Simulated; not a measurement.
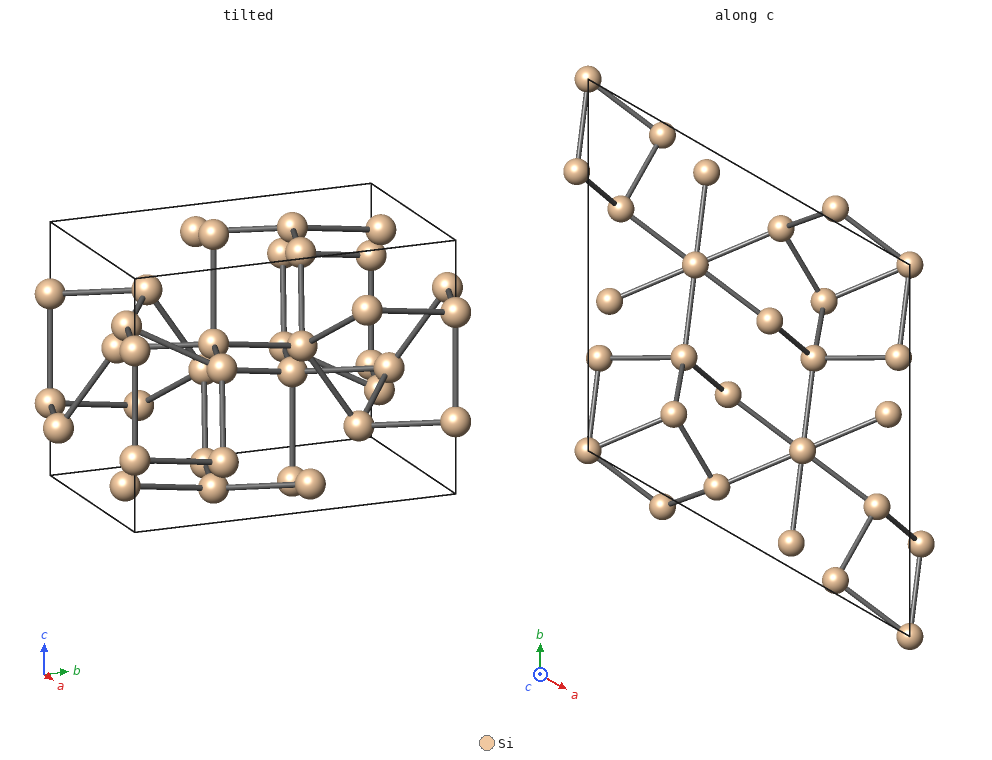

This ball-and-stick model is shown slightly off an axis and along the c axis. The conventional unit cell is drawn as a box.

Si, space group R-3 (No. 148), a = 9.32 Å, b = 9.32 Å, c = 5.58 Å, α = 90.00°, β = 90.00°, γ = 120.00°.

Results below were computed with DFT LDA, scalar-relativistic, plane waves, PAW; the settings were plane-wave cutoff 420 eV, k-points about 0.23 Å⁻¹ apart, Gaussian smearing of 0.15 eV, no spin polarisation.

### Predict the gap.

No gap: in this calculation bands cross the Fermi level.

### Would the cell expand or shrink if it could?

The computed pressure is 0.0 GPa, close to zero.

Provenance: a structure listed in the Materials Project. Earlier steps of the study, as a rule a relaxation of our own, may have changed the cell and positions, so they can lie some per cent off the listed ones. It was run through an electronic-structure code as a DFT input.

Run time: the LDA single point behind this (8 atoms in its input) took 3 s of wall time on 2 threads of Arm Neoverse V2, with a peak memory of 0.41 GiB. The host was shared, and the program was a development build.
